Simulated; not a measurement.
**Single-point calculation, with input and output: Be₈CO₈ (part 3 of 4)**

Continued. System: Be₈CO₈ (slab, 17 atoms in the cell). Method: DFT, PBEsol, plane waves, PAW, spin-polarised; cutoff 420 eV, 10×6×1 k-mesh, Gaussian smearing of 0.05 eV, collinear spins. The structure derives from an entry of the Crystallography Open Database. Some settings of this run were made unusual or wrong on purpose.

Geometry of the input (Å; fractional positions):
```
2.6928  0.0000  0.0000
-1.3464  4.9559  0.0000
0.0000  0.0000  26.2934
Be 0.8791  0.7582  0.3233
Be 0.1476  0.2951  0.3363
O  0.7321  0.4641  0.3528
O  0.0005  0.0010  0.3659
Be 0.4898  0.9796  0.4015
Be 0.7583  0.5165  0.4146
O  0.3428  0.6855  0.4311
O  0.6112  0.2225  0.4441
Be 0.0989  0.1979  0.4828
Be 0.3687  0.7374  0.4971
O  0.9520  0.9039  0.5078
O  0.2211  0.4423  0.5227
Be 0.7067  0.4135  0.5617
Be 0.9785  0.9569  0.5797
O  0.5589  0.1178  0.5838
O  0.8293  0.6587  0.6000
C  1.3293  0.6587  0.6386
```

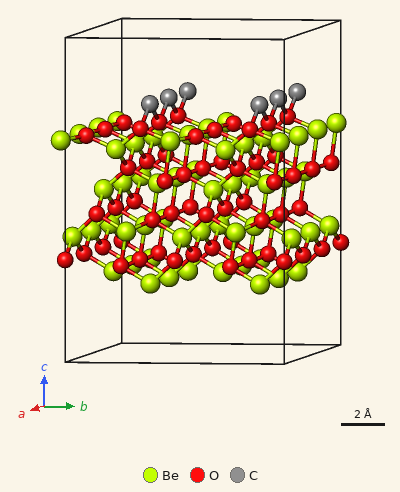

The structure (ball-and-stick view of the 3 × 2 repeat of the cell, with the vacuum cut short, seen slightly off an axis).

**The program's output, continued**
```
SCF iter  33: F=-5468.340777 eV  HF=-5468.340781 eV  |F-HF|=4.45e-6  |Δ(HF+E_count)|=   2.13e-6  Δρ=7.69e-6 (↑7.69e-6 ↓4.94e-6)  dr2=3.04e-6  dr2_m=7.96e-8  M=0.696 μB ∫|m|=0.821 μB  β_m=0.69  ethr=1.00e-12  p=-0.110 e·Å  D=-5.67e-2 V/Å  ΔV_dip=1.49 eV  dr2_dipole=1.67e-6  V_vac-E_F(+/−)=6.30/4.81 eV  ⟨swp⟩=6.5  Hψ=11737  notcnv=0  defer=788  recentre
SCF iter  34: F=-5468.340778 eV  HF=-5468.340781 eV  |F-HF|=3.11e-6  |Δ(HF+E_count)|=   5.58e-7  Δρ=7.02e-6 (↑7.02e-6 ↓3.20e-6)  dr2=2.15e-6  dr2_m=5.48e-8  M=0.703 μB ∫|m|=0.814 μB  β_m=0.69  ethr=1.00e-12  p=-0.110 e·Å  D=-5.67e-2 V/Å  ΔV_dip=1.49 eV  dr2_dipole=1.17e-6  V_vac-E_F(+/−)=6.30/4.81 eV  ⟨swp⟩=6.0  Hψ=10839  notcnv=0  defer=787  recentre
SCF iter  35: F=-5468.340778 eV  HF=-5468.340778 eV  |F-HF|=1.07e-7  |Δ(HF+E_count)|=   3.24e-6  Δρ=4.50e-6 (↑4.36e-6 ↓4.50e-6)  dr2=5.26e-8  dr2_m=4.82e-8  M=0.709 μB ∫|m|=0.807 μB  β_m=0.46  ethr=1.00e-12  p=-0.110 e·Å  D=-5.67e-2 V/Å  ΔV_dip=1.49 eV  dr2_dipole=2.55e-10  V_vac-E_F(+/−)=6.30/4.81 eV  ⟨swp⟩=5.9  Hψ=10597  notcnv=0  defer=787  recentre
SCF iter  36: F=-5468.340780 eV  HF=-5468.340780 eV  |F-HF|=9.13e-8  |Δ(HF+E_count)|=   2.37e-6  Δρ=3.14e-6 (↑3.06e-6 ↓3.14e-6)  dr2=3.91e-9  dr2_m=3.07e-8  M=0.705 μB ∫|m|=0.812 μB  β_m=0.57  ethr=1.00e-12  p=-0.110 e·Å  D=-5.67e-2 V/Å  ΔV_dip=1.49 eV  dr2_dipole=1.98e-9  V_vac-E_F(+/−)=6.30/4.81 eV  ⟨swp⟩=5.8  Hψ=10036  notcnv=0  defer=784
SCF iter  37: F=-5468.340781 eV  HF=-5468.340781 eV  |F-HF|=2.64e-8  |Δ(HF+E_count)|=   1.19e-6  Δρ=2.25e-6 (↑2.01e-6 ↓2.25e-6)  dr2=1.25e-8  dr2_m=1.42e-8  M=0.702 μB ∫|m|=0.815 μB  β_m=0.61  ethr=1.00e-12  p=-0.110 e·Å  D=-5.67e-2 V/Å  ΔV_dip=1.49 eV  dr2_dipole=5.14e-9  V_vac-E_F(+/−)=6.30/4.81 eV  ⟨swp⟩=5.3  Hψ=9434  notcnv=0  defer=784
SCF iter  38: F=-5468.340782 eV  HF=-5468.340782 eV  |F-HF|=1.07e-8  |Δ(HF+E_count)|=   5.67e-7  Δρ=8.19e-7 (↑8.19e-7 ↓7.90e-7)  dr2=1.06e-8  dr2_m=1.92e-9  M=0.698 μB ∫|m|=0.820 μB  β_m=0.80  ethr=1.00e-12  p=-0.110 e·Å  D=-5.67e-2 V/Å  ΔV_dip=1.49 eV  dr2_dipole=6.40e-9  V_vac-E_F(+/−)=6.30/4.81 eV  ⟨swp⟩=5.8  Hψ=9907  notcnv=0  defer=784
SCF iter  39: F=-5468.340782 eV  HF=-5468.340782 eV  |F-HF|=3.77e-10  |Δ(HF+E_count)|=   5.20e-8  Δρ=2.37e-7 (↑2.37e-7 ↓2.10e-7)  dr2=7.22e-10  dr2_m=1.40e-10  M=0.698 μB ∫|m|=0.819 μB  β_m=0.90  ethr=1.00e-12  p=-0.110 e·Å  D=-5.67e-2 V/Å  ΔV_dip=1.49 eV  dr2_dipole=4.41e-10  V_vac-E_F(+/−)=6.30/4.81 eV  ⟨swp⟩=4.2  Hψ=7253  notcnv=0  defer=784
SCF iter  40: F=-5468.340782 eV  HF=-5468.340782 eV  |F-HF|=9.64e-11  |Δ(HF+E_count)|=   4.46e-9  Δρ=9.48e-8 (↑9.48e-8 ↓8.93e-8)  dr2=9.96e-11  dr2_m=9.13e-13  M=0.698 μB ∫|m|=0.819 μB  β_m=0.70  ethr=1.00e-12  p=-0.110 e·Å  D=-5.67e-2 V/Å  ΔV_dip=1.49 eV  dr2_dipole=9.28e-14  V_vac-E_F(+/−)=6.30/4.81 eV  ⟨swp⟩=3.6  Hψ=5840  notcnv=0  defer=784
SCF iter  41: F=-5468.340782 eV  HF=-5468.340782 eV  |F-HF|=6.28e-11  |Δ(HF+E_count)|=  1.04e-10  Δρ=3.73e-8 (↑3.73e-8 ↓3.13e-8)  dr2=9.88e-12  dr2_m=1.46e-12  M=0.698 μB ∫|m|=0.819 μB  β_m=0.77  ethr=1.46e-13 (applied; sched 1.00e-12)  p=-0.110 e·Å  D=-5.67e-2 V/Å  ΔV_dip=1.49 eV  dr2_dipole=1.62e-14  V_vac-E_F(+/−)=6.30/4.81 eV  ⟨swp⟩=2.0  Hψ=4501  notcnv=0  defer=785
SCF iter  42: F=-5468.340782 eV  HF=-5468.340782 eV  |F-HF|=2.00e-11  |Δ(HF+E_count)|=  6.91e-11  Δρ=1.63e-8 (↑1.63e-8 ↓1.55e-8)  dr2=7.47e-12  dr2_m=2.91e-13  M=0.698 μB ∫|m|=0.819 μB  β_m=0.70  ethr=1.45e-14 (applied; sched 1.00e-12)  p=-0.110 e·Å  D=-5.67e-2 V/Å  ΔV_dip=1.49 eV  dr2_dipole=2.63e-12  V_vac-E_F(+/−)=6.30/4.81 eV  ⟨swp⟩=3.7  Hψ=6333  notcnv=0  defer=786
SCF iter  43: F=-5468.340782 eV  HF=-5468.340782 eV  |F-HF|=7.28e-12  |Δ(HF+E_count)|=  2.18e-11  Δρ=9.81e-9 (↑9.81e-9 ↓9.78e-9)  dr2=1.55e-12  dr2_m=1.84e-13  M=0.698 μB ∫|m|=0.819 μB  β_m=0.64  ethr=1.10e-14 (applied; sched 1.00e-12)  p=-0.110 e·Å  D=-5.67e-2 V/Å  ΔV_dip=1.49 eV  dr2_dipole=6.03e-13  V_vac-E_F(+/−)=6.30/4.81 eV  ⟨swp⟩=2.0  Hψ=4214  notcnv=0  defer=786
SCF iter  44: F=-5468.340782 eV  HF=-5468.340782 eV  |F-HF|=1.82e-11  |Δ(HF+E_count)|=  4.37e-11  Δρ=4.63e-9 (↑4.63e-9 ↓4.48e-9)  dr2=2.71e-13  dr2_m=2.47e-14  M=0.698 μB ∫|m|=0.819 μB  β_m=0.66  ethr=2.28e-15 (applied; sched 1.00e-12)  p=-0.110 e·Å  D=-5.67e-2 V/Å  ΔV_dip=1.49 eV  dr2_dipole=5.94e-14  V_vac-E_F(+/−)=6.30/4.81 eV  ⟨swp⟩=3.7  Hψ=6244  notcnv=0  defer=786
SCF iter  45: F=-5468.340782 eV  HF=-5468.340782 eV  |F-HF|=7.28e-12  |Δ(HF+E_count)|=  3.64e-12  Δρ=2.53e-9 (↑2.52e-9 ↓2.53e-9)  dr2=6.17e-14  dr2_m=5.84e-15  M=0.698 μB ∫|m|=0.819 μB  β_m=0.67  ethr=3.98e-16 (applied; sched 1.00e-12)  p=-0.110 e·Å  D=-5.67e-2 V/Å  ΔV_dip=1.49 eV  dr2_dipole=9.95e-16  V_vac-E_F(+/−)=6.30/4.81 eV  ⟨swp⟩=3.6  Hψ=6423  notcnv=0  defer=786
SCF iter  46: F=-5468.340782 eV  HF=-5468.340782 eV  |F-HF|=3.55e-11  |Δ(HF+E_count)|=  1.27e-11  Δρ=8.45e-10 (↑7.52e-10 ↓8.45e-10)  dr2=5.47e-15  dr2_m=7.75e-16  M=0.698 μB ∫|m|=0.819 μB  β_m=0.68  ethr=9.08e-17 (applied; sched 1.00e-12)  p=-0.110 e·Å  D=-5.67e-2 V/Å  ΔV_dip=1.49 eV  dr2_dipole=7.87e-18  V_vac-E_F(+/−)=6.30/4.81 eV  ⟨swp⟩=4.6  Hψ=7992  notcnv=0  defer=786
SCF iter  47: F=-5468.340782 eV  HF=-5468.340782 eV  |F-HF|=3.27e-11  |Δ(HF+E_count)|=  1.36e-11  Δρ=4.97e-10 (↑4.63e-10 ↓4.97e-10)  dr2=2.70e-15  dr2_m=1.20e-16  M=0.698 μB ∫|m|=0.819 μB  β_m=0.64  ethr=8.04e-18 (applied; sched 1.00e-12)  p=-0.110 e·Å  D=-5.67e-2 V/Å  ΔV_dip=1.49 eV  dr2_dipole=1.71e-16  V_vac-E_F(+/−)=6.30/4.81 eV  ⟨swp⟩=3.6  Hψ=6562  notcnv=0  defer=786
SCF iter  48: F=-5468.340782 eV  HF=-5468.340782 eV  |F-HF|=7.28e-12  |Δ(HF+E_count)|=  6.37e-12  Δρ=2.73e-10 (↑2.28e-10 ↓2.73e-10)  dr2=5.17e-16  dr2_m=1.01e-16  M=0.698 μB ∫|m|=0.819 μB  β_m=0.72  ethr=3.98e-18 (applied; sched 1.00e-12)  p=-0.110 e·Å  D=-5.67e-2 V/Å  ΔV_dip=1.49 eV  dr2_dipole=1.23e-17  V_vac-E_F(+/−)=6.30/4.81 eV  ⟨swp⟩=3.0  Hψ=6479  notcnv=0  defer=786
SCF iter  49: F=-5468.340782 eV  HF=-5468.340782 eV  |F-HF|=7.28e-12  |Δ(HF+E_count)|=  2.00e-11  Δρ=1.18e-10 (↑1.08e-10 ↓1.18e-10)  dr2=1.19e-16  dr2_m=1.64e-17  M=0.698 μB ∫|m|=0.819 μB  β_m=0.67  ethr=9.19e-19 (applied; sched 1.00e-12)  p=-0.110 e·Å  D=-5.67e-2 V/Å  ΔV_dip=1.49 eV  dr2_dipole=2.22e-18  V_vac-E_F(+/−)=6.30/4.81 eV  ⟨swp⟩=4.2  Hψ=7712  notcnv=0  defer=786
SCF iter  50: F=-5468.340782 eV  HF=-5468.340782 eV  |F-HF|=5.09e-11  |Δ(HF+E_count)|=  2.55e-11  Δρ=4.74e-11 (↑4.74e-11 ↓4.73e-11)  dr2=3.68e-17  dr2_m=4.79e-18  M=0.698 μB ∫|m|=0.819 μB  β_m=0.69  ethr=9.19e-19 (applied; sched 1.00e-12)  p=-0.110 e·Å  D=-5.67e-2 V/Å  ΔV_dip=1.49 eV  dr2_dipole=1.61e-17  V_vac-E_F(+/−)=6.30/4.81 eV  ⟨swp⟩=3.1  Hψ=5904  notcnv=0  defer=786
SCF iter  51: F=-5468.340782 eV  HF=-5468.340782 eV  |F-HF|=0.00e0  |Δ(HF+E_count)|=  5.46e-12  Δρ=2.95e-11 (↑2.95e-11 ↓2.84e-11)  dr2=8.87e-18  dr2_m=1.01e-18  M=0.698 μB ∫|m|=0.819 μB  β_m=0.66  ethr=9.19e-19 (applied; sched 1.00e-12)  p=-0.110 e·Å  D=-5.67e-2 V/Å  ΔV_dip=1.49 eV  dr2_dipole=1.24e-20  V_vac-E_F(+/−)=6.30/4.81 eV  ⟨swp⟩=2.0  Hψ=4112  notcnv=0  defer=786
SCF iter  52: F=-5468.340782 eV  HF=-5468.340782 eV  |F-HF|=6.37e-12  |Δ(HF+E_count)|=  2.73e-11  Δρ=1.54e-11 (↑1.54e-11 ↓1.38e-11)  dr2=2.03e-18  dr2_m=3.16e-19  M=0.698 μB ∫|m|=0.819 μB  β_m=0.64  ethr=9.19e-19 (applied; sched 1.00e-12)  p=-0.110 e·Å  D=-5.67e-2 V/Å  ΔV_dip=1.49 eV  dr2_dipole=1.45e-20  V_vac-E_F(+/−)=6.30/4.81 eV  ⟨swp⟩=2.5  Hψ=4198  notcnv=0  defer=786
SCF iter  53: F=-5468.340782 eV  HF=-5468.340782 eV  |F-HF|=2.09e-11  |Δ(HF+E_count)|=  1.27e-11  Δρ=9.82e-12 (↑9.82e-12 ↓7.67e-12)  dr2=1.77e-18  dr2_m=1.18e-19  M=0.698 μB ∫|m|=0.819 μB  β_m=0.77  ethr=9.19e-19 (applied; sched 1.00e-12)  p=-0.110 e·Å  D=-5.67e-2 V/Å  ΔV_dip=1.49 eV  dr2_dipole=4.02e-19  V_vac-E_F(+/−)=6.30/4.81 eV  ⟨swp⟩=1.0  Hψ=2542  notcnv=0  defer=786
SCF iter  54: F=-5468.340782 eV  HF=-5468.340782 eV  |F-HF|=3.64e-11  |Δ(HF+E_count)|=  1.36e-11  Δρ=4.81e-12 (↑4.51e-12 ↓4.81e-12)  dr2=1.84e-19  dr2_m=2.87e-20  M=0.698 μB ∫|m|=0.819 μB  β_m=0.69  ethr=9.19e-19 (applied; sched 1.00e-12)  p=-0.110 e·Å  D=-5.67e-2 V/Å  ΔV_dip=1.49 eV  dr2_dipole=4.16e-21  V_vac-E_F(+/−)=6.30/4.81 eV  ⟨swp⟩=1.0  Hψ=2542  notcnv=0  defer=786
SCF iter  55: F=-5468.340782 eV  HF=-5468.340782 eV  |F-HF|=2.91e-11  |Δ(HF+E_count)|=  6.37e-12  Δρ=2.94e-12 (↑2.94e-12 ↓2.14e-12)  dr2=1.01e-19  dr2_m=1.33e-20  M=0.698 μB ∫|m|=0.819 μB  β_m=0.85  ethr=9.19e-19 (applied; sched 1.00e-12)  p=-0.110 e·Å  D=-5.67e-2 V/Å  ΔV_dip=1.49 eV  dr2_dipole=4.23e-20  V_vac-E_F(+/−)=6.30/4.81 eV  ⟨swp⟩=1.0  Hψ=2542  notcnv=0  defer=786
SCF iter  56: F=-5468.340782 eV  HF=-5468.340782 eV  |F-HF|=1.64e-11  |Δ(HF+E_count)|=  6.37e-12  Δρ=1.46e-12 (↑1.46e-12 ↓1.32e-12)  dr2=1.63e-20  dr2_m=2.75e-21  M=0.698 μB ∫|m|=0.819 μB  β_m=0.77  ethr=9.19e-19 (applied; sched 1.00e-12)  p=-0.110 e·Å  D=-5.67e-2 V/Å  ΔV_dip=1.49 eV  dr2_dipole=1.43e-21  V_vac-E_F(+/−)=6.30/4.81 eV  ⟨swp⟩=1.0  Hψ=2542  notcnv=0  defer=786
SCF iter  57: F=-5468.340782 eV  HF=-5468.340782 eV  |F-HF|=3.64e-12  |Δ(HF+E_count)|=    0.00e0  Δρ=9.34e-13 (↑9.34e-13 ↓8.38e-13)  dr2=1.33e-20  dr2_m=3.92e-22  M=0.698 μB ∫|m|=0.819 μB  β_m=0.65  ethr=1.00e-12  p=-0.110 e·Å  D=-5.67e-2 V/Å  ΔV_dip=1.49 eV  dr2_dipole=2.90e-21  V_vac-E_F(+/−)=6.30/4.81 eV  ⟨swp⟩=22.4  Hψ=20247  notcnv=0
SCF iter  58: F=-5468.340782 eV  HF=-5468.340782 eV  |F-HF|=2.18e-11  |Δ(HF+E_count)|=  9.09e-12  Δρ=4.21e-13 (↑4.02e-13 ↓4.21e-13)  dr2=8.71e-22  dr2_m=3.00e-22  M=0.698 μB ∫|m|=0.819 μB  ethr=1.00e-12  p=-0.110 e·Å  D=-5.67e-2 V/Å  ΔV_dip=1.49 eV  dr2_dipole=7.61e-24  V_vac-E_F(+/−)=6.30/4.81 eV  ⟨swp⟩=1.0  Hψ=6126  notcnv=0
SCF 1 converged in 58 iterations: F = -5468.340782 eV  dr2 = 8.71e-22
  greatest PAW one-centre occupation: 0.865 electrons in one spin orbital (limit 2), on the O atom at site 15 (counted from 0), in its partial waves of l = 0
```

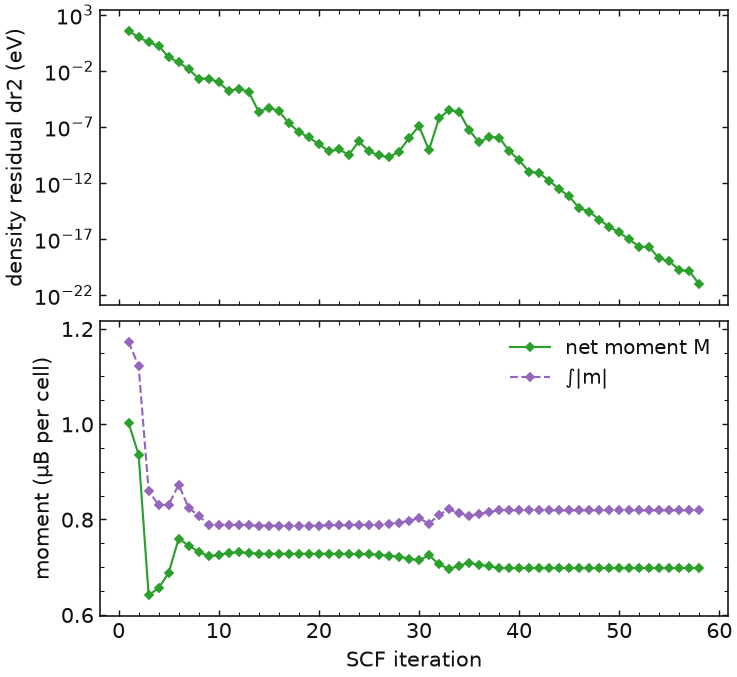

Convergence of the self-consistent field: density residual dr2 and magnetic moment against the SCF iteration. The residual falls unevenly and jumps up by a factor of two or more 8 times on the way down. The net moment goes from 1.0 to 0.7 μB per cell.

```
at 10 of the mixer's solves, the last at iteration 33, it left a direction of its history that read negative out of its fit and stepped the other way along it
SCF converged after 58 iterations
Magnetization: 0.6985 μB (34.3492 up, 33.6508 down)
Absolute magnetization: 0.8202 μB (∫|ρ↑−ρ↓|, with the PAW one-centre terms)
Spin contamination: 0.0402 ħ² per cell (⟨S²⟩ above its minimum at these occupations)
Per-site moments (μB) at R_I (Å): [(-0.0036367573720108167, 0.67818464767585), (0.00010035100692427394, 0.6781846486035749), (-0.0015992230877411322, 0.678184647730248), (-0.0011936437874714466, 0.67818464767585), (-0.00010095349933322667, 0.67818464841486), (-3.951964494248811e-5, 0.678184647730248), (-7.197724178927212e-5, 0.6781846481674304), (-0.00011763374320986495, 0.67818464841486), (-5.327280966471306e-5, 0.6591370696923571), (3.901546806997025e-5, 0.6615059327034097), (-0.0005727936631492457, 0.6591370696923571), (0.00036014722767095355, 0.660731730557887), (0.0024175317693377676, 0.650255850451182), (0.0010013354470444766, 0.6469922709450963), (0.018445620130604114, 0.6469922709450963), (0.0013602416127292485, 0.647987307669005), (0.36528907699584107, 0.6958929555928692)]
Free energy (F): -5468.340782 eV
Harris-Foulkes:  -5468.340782 eV  (|F-HF|=2.18e-11)
Internal energy: -5468.336869 eV  (E = F + TS)
E sigma→0 (E₀):  -5468.338825 eV
Entropy (-TS):   -0.003913 eV (-0.230 meV/atom)
Fermi energy:    -0.732363 eV
Dipole field:    D = -0.056703 V/Å  (p = -0.109956 e·Å, saw-weighted, corrected)
Work function:   Φ+ = 6.3037 eV   Φ− = 4.8128 eV
Levels:          The Fermi level and band energies are counted from a zero that moves with the ramp; work functions are not
```

Run time: the run behind this (17 atoms in its input) needed 2.3 min (wall time) on 4 threads of Arm Neoverse V2, with a peak memory of 1.2 GiB. Command: `dft run input.yaml --threads 4 --pin off --max-ram 10240MiB --backend cpu --events-out ev --progress --plain --runs-dir out`. The host was shared with other jobs. The program was a development build.
